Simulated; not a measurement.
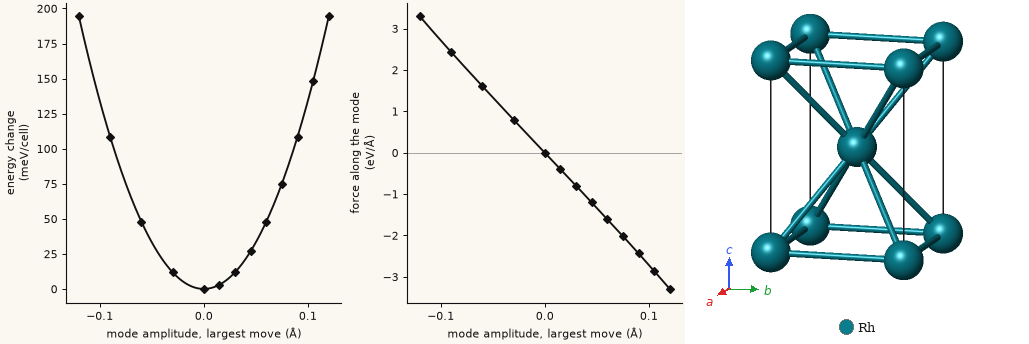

The picture above shows the energy change and force along the mode against mode amplitude for Rh, space group Fm-3m (No. 225). The cell is drawn beside the plot.

Starting cell:
```yaml
crystal:
  lattice:
    - [0.00000, -1.90155, -1.90155]
    - [0.00000, 1.90155, -1.90155]
    - [3.80310, 0.00000, 0.00000]
  atoms:
    - { symbol: Rh, position: [0.50000, 0.50000, 0.50000] }
    - { symbol: Rh, position: [0.00000, 0.00000, 0.00000] }
```

Displacement pattern for amplitude 1 (x, y, z for each atom, in the order of the cell):
| atom | x | y | z |
| --- | --- | --- | --- |
| Rh1 | 0.00 | 1.00 | 0.00 |
| Rh2 | 0.00 | −1.00 | 0.00 |

Method: a normal mode of the cell frozen into a crystal at growing amplitude, by plane-wave density functional theory with PAW datasets, free energies less that of the undisturbed cell; scalar-relativistic. Level: PBE, no spin polarisation.

- wave cutoff: 420 eV
- k mesh: 18×18×12
- occupations: Gaussian
- smearing width: 0.15 eV
- k shift: (0, 0, 0) (mesh steps)
- start: as given

The points at mode amplitude −0.09, −0.03, 0.06 and 0.12 follow from computed ones by symmetry.

### Is the given structure stable along this path?

Yes: the energy rises on both sides of the starting structure, which is therefore a minimum along this path.

### How does the force along the mode vary with mode amplitude?

It falls from 3.29 eV/Å at mode amplitude −0.120 Å to −3.29 eV/Å at 0.120 Å, and changes sign near 0.000 Å.

Caveats: reference crystal is not relaxed.

The computed values:

```tsv
mode amplitude, largest move (Å)	energy change (meV/cell)	force along the mode (eV/Å)
-0.120	194.3	3.29
-0.090	108.5	2.43
-0.060	48.0	1.61
-0.030	11.9	0.80
0.000	0.0	0.00
0.015	3.0	-0.40
0.030	11.9	-0.80
0.045	26.9	-1.20
0.060	48.0	-1.61
0.075	75.1	-2.02
0.090	108.5	-2.43
0.105	148.2	-2.86
0.120	194.3	-3.29
```

Timing: 9 of the runs behind this (PBE single point; inputs of 2 atoms) took 4.1 to 9.5 s of wall time each (median 6.5 s), on 2 threads of Intel Xeon Platinum 8488C (Sapphire Rapids). Launch command: `dft run input.yaml --threads 2 --pin off --max-ram 5120MiB --backend cpu --events-out ev --progress --plain --runs-dir out`. The hosts were shared, and the program was a development build.
